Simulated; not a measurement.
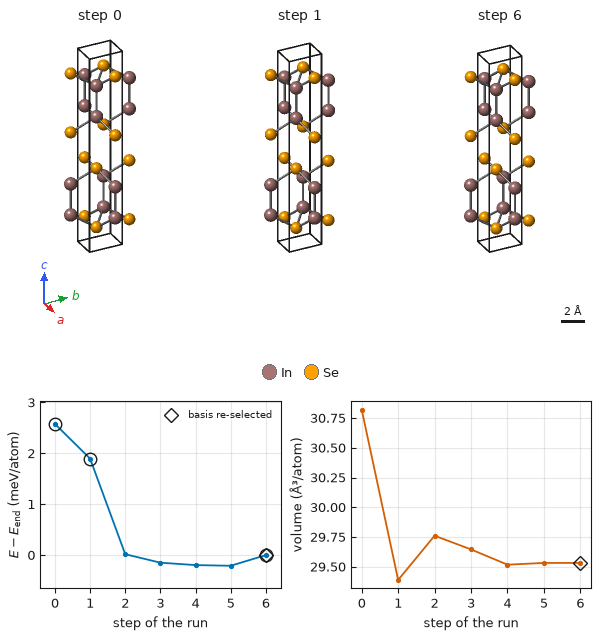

Frames of a relaxation of solid InSe (built on the database structure type), marked on the history of the run. A ball-and-stick model of the cell of the calculation, seen slightly off an axis.

All numbers below come from an electronic-structure code, DFT, PBEsol, plane waves, PAW.

The input:
```yaml
crystal:
  lattice:
    - [4.0417341675, 0.0, 0.0]
    - [-2.0208670837, 3.5002444644, 0.0]
    - [0.0, 0.0, 17.4284434]
  atoms:
    - { symbol: In, position: [0.33333333, 0.66666667, 0.33030396] }
    - { symbol: In, position: [0.66666667, 0.33333333, 0.83030396] }
    - { symbol: In, position: [0.66666667, 0.33333333, 0.66969604] }
    - { symbol: In, position: [0.33333333, 0.66666667, 0.16969604] }
    - { symbol: Se, position: [0.33333333, 0.66666667, 0.59732476] }
    - { symbol: Se, position: [0.66666667, 0.33333333, 0.09732476] }
    - { symbol: Se, position: [0.66666667, 0.33333333, 0.40267524] }
    - { symbol: Se, position: [0.33333333, 0.66666667, 0.90267524] }
kpoints:
  mp_grid: { grid: [6, 6, 2] }
hamiltonian:
  xc: pbesol
scf:
  occupations: { method: fermi_dirac, width: 0.03 }
relax:
  f_tol: 0.01
  cell: {}
  max_steps: 120
```

Command:
```bash
dft run input.yaml --threads 4 --pin off --max-ram 4608MiB --backend cpu --events-out ev --progress --plain --runs-dir out
```

> What happens along the run?

The energy falls by 2.6 meV per atom in 5 accepted moves (6 points after the start). The largest force component goes from 0.072 to 0.0017 eV/Å. The pressure goes from −0.73 to 0.00 GPa. At 1 point the geometry stayed and the basis and grid were re-selected for the new cell (energy shift of 0.2 meV per atom at most each time). The largest moves relative to the cell, 0.073 Å, are those of Se5, Se6, Se7 and Se8. Se8 goes along +c. Largest moves by element: Se 0.073 Å, In 0.025 Å. The volume changes by −4.2 %, with a = b 4.042 → 4.008 Å (−0.8 %), c 17.428 → 16.980 Å (−2.6 %). Near-neighbour distances that change, for instance: In1–In4 2.799 → 2.777 Å, In1–Se7 2.653 → 2.643 Å. The space group stays P6_3/mmc (No. 194). The run took 20 s on 4 threads of Arm Neoverse V1, on a shared host, peak memory 0.82 GiB. Energy changes below include the shifts from bases selected anew. From step 0 to 1: Se atoms move most (0.05 Å), volume −4.6 %, energy −0.7 meV per atom. From step 1 to 6: In atoms move most (0.04 Å), volume +0.5 %, energy −1.9 meV per atom.

```tsv
step	E − E(0), meV/atom	largest force component, eV/Å	pressure, GPa	volume, Å³/atom	note
0	0.00	0.0723	-0.73	30.820	
1	-0.68	0.2574	0.41	29.389	
2	-2.56	0.0112	-0.01	29.761	
3	-2.73	0.0035	-0.03	29.646	
4	-2.77	0.0203	0.08	29.517	
5	-2.79	0.0018	0.00	29.532	
6	-2.58	0.0017	0.00	29.532	same geometry, new basis
```

Limits of the set-up: without a dispersion correction the spacing of layers or molecules that only dispersion holds together is unreliable.
